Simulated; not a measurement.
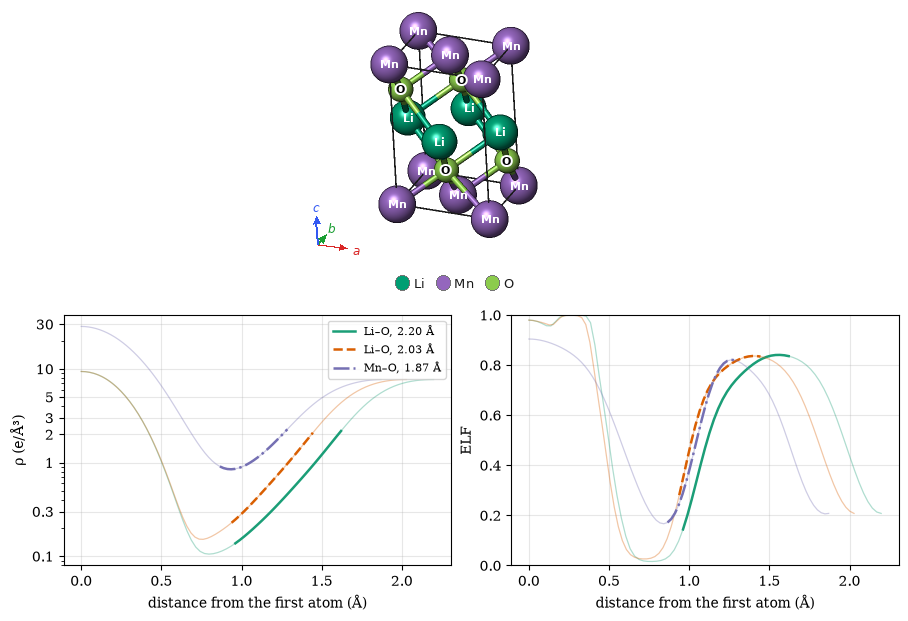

Figure. LiMnO2. Valence pseudo-density and electron localisation function along straight lines between neighbouring atoms. Thin, pale parts lie inside the atomic spheres. The structure is drawn too.

Space group C2/m; a structure from a database of computed crystals, not necessarily the ambient phase; not relaxed (largest force 1.3 eV/Å); computed pressure about 24 GPa in this cell; Hubbard U of 3.9 eV on Mn d only; spin-polarised.

Computed with DFT PBE+U, scalar-relativistic, plane waves, PAW.

In a PAW calculation such maps are meaningful between the atoms, not at the nuclei.

Input

```
crystal:
  lattice:
    - [2.6458020992, -1.366426266, 0.0]
    - [0.3430146182, 1.366426266, 4.6745105427]
    - [-4.605574962, 0.0, 9.3490210854]
  atoms:
    - { symbol: Li, position: [0.5, 0.5, 0.0] }
    - { symbol: Mn, position: [0.0, 0.0, 0.0], spin: 4.0 }
    - { symbol: O, position: [0.72637246, 0.72637246, 0.75369646] }
    - { symbol: O, position: [0.27362754, 0.27362754, 0.24630354] }
    - { symbol: Li, position: [0.5, 0.5, 0.5] }
    - { symbol: Mn, position: [0.0, 0.0, 0.5], spin: -4.0 }
    - { symbol: O, position: [0.72637246, 0.72637246, 0.25369646] }
    - { symbol: O, position: [0.27362754, 0.27362754, 0.74630354] }
basis:
  ecutwfc: 420
kpoints:
  mp_grid: { grid: [12, 12, 6] }
hamiltonian:
  xc: pbe
  hubbard: { sites: [{ species: Mn, l: d, u_eff: 3.9 }] }
scf:
  occupations: { method: gaussian, width: 0.02 }
output:
  forces: true
  stress: true
  eigenvalues: true
  populations: true
  write_density: true
  write_potential: true
  elf: true
  volumetric_format: npy
magnetization:
  spin_polarized: true
```

Launched as:

```sh
dft run input.yaml --threads 1 --pin off --max-ram 2560MiB --backend cpu --events-out ev --progress --plain --runs-dir out
```

Below, planes, directions and counts refer to the conventional cell of the magnetic structure (a = 2.98 Å, b = 4.88 Å, c = 4.88 Å, α = 105.86°, β = 93.78°, γ = 95.53°).

What can be read from the curves?

Answer. Li–O (2.20 Å): the density is about 0.22 e/Å³ at the midpoint; the ELF peaks at about 0.85 in the valence shell of O, 0.6 Å from its nucleus, and is about 0.45 at the midpoint (a largely ionic contact).
Li–O (2.03 Å): ρ is about 0.3 e/Å³ halfway; the ELF peaks at about 0.85 in the valence shell of O, 0.6 Å from its nucleus, and is about 0.50 at the midpoint: an ionic contact with no shared pair.
Mn–O (1.87 Å): ρ is about 0.85 e/Å³ halfway; the ELF peaks at about 0.80 in the valence shell of O, 0.6 Å from its nucleus, and is about 0.25 at the midpoint: no shared electron pair shows on this line.

Time and hardware: the PBE+U single point behind this (8 atoms in its input) needed 67 s of wall time on one thread of AMD EPYC 9R45 (Zen 5), with a peak memory of 2.2 GiB. The host was shared, so the time is rough. The program was a development build.
